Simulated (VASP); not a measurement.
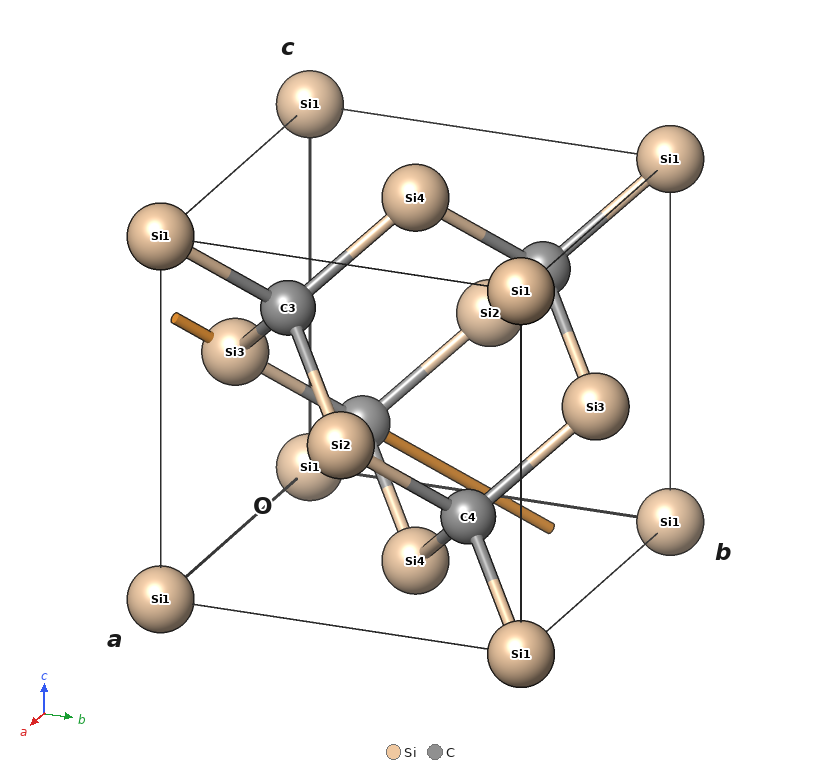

Crystal: SiC, an entry of the Crystallography Open Database, as set up for an electronic-structure calculation. The coloured rod is the axis of a symmetry operation of the crystal. Geometry calculated from the standardised cell; symmetry tolerance 0.002 Å.

a = 4.358 Å, b = 4.358 Å, c = 4.358 Å, α = 90.00°, β = 90.00°, γ = 90.00°.

| atom | x | y | z |
| --- | --- | --- | --- |
| Si1 | 0.0000 | 0.0000 | 0.0000 |
| C1 | 0.2500 | 0.2500 | 0.2500 |
| Si2 | 0.0000 | 0.5000 | 0.5000 |
| C2 | 0.2500 | 0.7500 | 0.7500 |
| Si3 | 0.5000 | 0.0000 | 0.5000 |
| C3 | 0.7500 | 0.2500 | 0.7500 |
| Si4 | 0.5000 | 0.5000 | 0.0000 |
| C4 | 0.7500 | 0.7500 | 0.2500 |

Take the operation x, y, z → −y+1/2, −z+1/2, x.

What kind of operation is it, and where does it lie?

Answer. It is a 3-fold rotation, about the line along [1 −1 1] through (1/3, 1/6, 1/3).

Onto which atom does it carry each atom (up to whole multiples of a, b and c)?

Answer. Si1 → Si4, C1 → C1, Si2 → Si1, C2 → C4, Si3 → Si3, C3 → C2, Si4 → Si2, C4 → C3.

What is the crystal's space group?

Answer. No. 216, F-43m.

Timing: the PBE single point behind this (2 atoms in its input) needed 7.5 s (wall time) on one MPI rank of Intel Xeon Platinum 8488C (Sapphire Rapids). Command: `mpirun -np 1 vasp_std > vasp.out`. The host was shared with other jobs, which can slow a run.
